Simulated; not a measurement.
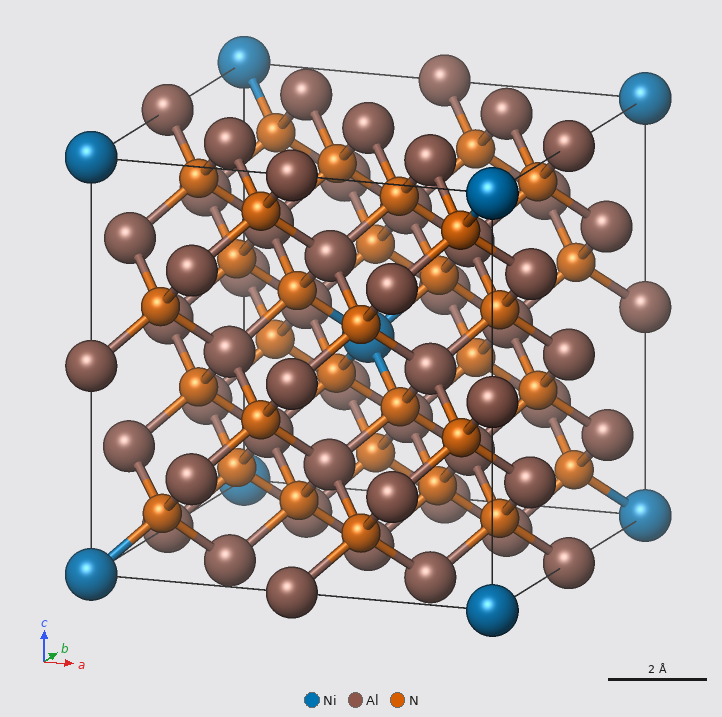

Ball-and-stick representation of a periodic structure, projected slightly off an axis. The drawn cell (a repeat of the simulation cell) is drawn as a box.

Notes on the structure:

- Its composition is Al₁₅NiN₁₆.
- Within 0.01 Å the space group is I-43m (No. 217), body-centred cubic.
- One cell contains 30 Al, 2 Ni, 32 N, 64 atoms in all.
- Ni is coordinated by four N in a tetrahedral arrangement at about 2.0 Å. The coordination shell of Al holds four N in a tetrahedral arrangement at about 1.9 Å.
- The bonds build a three-dimensional framework.

The cell started as a structure listed in the Materials Project, repeated into a supercell with a point defect put in. The atoms were relaxed in a fixed cell with the program, DFT PBE, scalar-relativistic, plane waves, PAW.

Run time: the PBE relaxation behind this (32 atoms in its input) took 63 s of wall time on 4 threads of Arm Neoverse V1, with a peak memory of 1.1 GiB. The host was shared, and the program was a development build.
